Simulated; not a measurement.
System: TiSi2, space group Fddd, 6 atoms in the primitive cell.

```xyz
6
Lattice="0.0000 4.1175 4.2629 2.3895 0.0000 4.2629 2.3895 4.1175 0.0000" Properties=species:S:1:pos:R:3 pbc="T T T"
Ti    3.5843    6.1763    6.3943
Ti    2.3895    4.1175    4.2629
Si    1.1948    3.3975    2.1314
Si    1.1948    0.7200    2.1314
Si    2.3895    1.3387    4.2629
Si    2.3895    6.8963    4.2629
```

Method: PBEsol, all-electron LAPW, no spin polarisation, no spin-orbit coupling, 7×7×7 k mesh, Fermi-Dirac smearing of 0.05 eV.

What will the band structure look like? The path is Γ–Y–T–Z–Γ–X–A1–Y.

A metal: 4 bands cross the Fermi level along this path. Bands cross the Fermi level on Γ–Y, Z–Γ, Γ–X and X–A1, and not on Y–T, T–Z and A1–Y. At T the nearest levels lie 0.65 eV below and 0.85 eV above the Fermi level.

The cell is a database's computed one. Bands are joined in order of energy, so crossings between the computed points show as kinks or gaps. In reduced coordinates of the cell that was run, Y is (0.5, 0, 0.5), T is (1, 0.5, 0.5), Z is (0.5, 0.5, 0), X is (0, 0.413, 0.413) and A1 is (0.5, 0.244, 0.744).

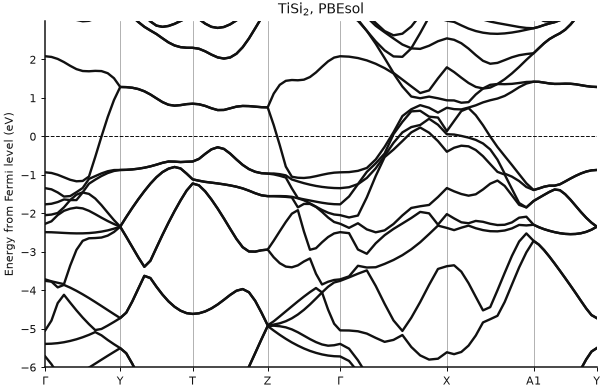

Band structure. Energies are counted from the Fermi level. The path runs straight from each named point to the next.

Timing: the PBEsol band structure behind this (6 atoms in its input) took 20 s of wall time on 4 threads of Arm Neoverse V1, with a peak memory of 0.59 GiB. The command was `dft run input.yaml --threads 4 --pin off --max-ram 12288MiB --backend cpu --events-out ev --progress --plain --runs-dir out`. The host was shared, and the program was a development build.
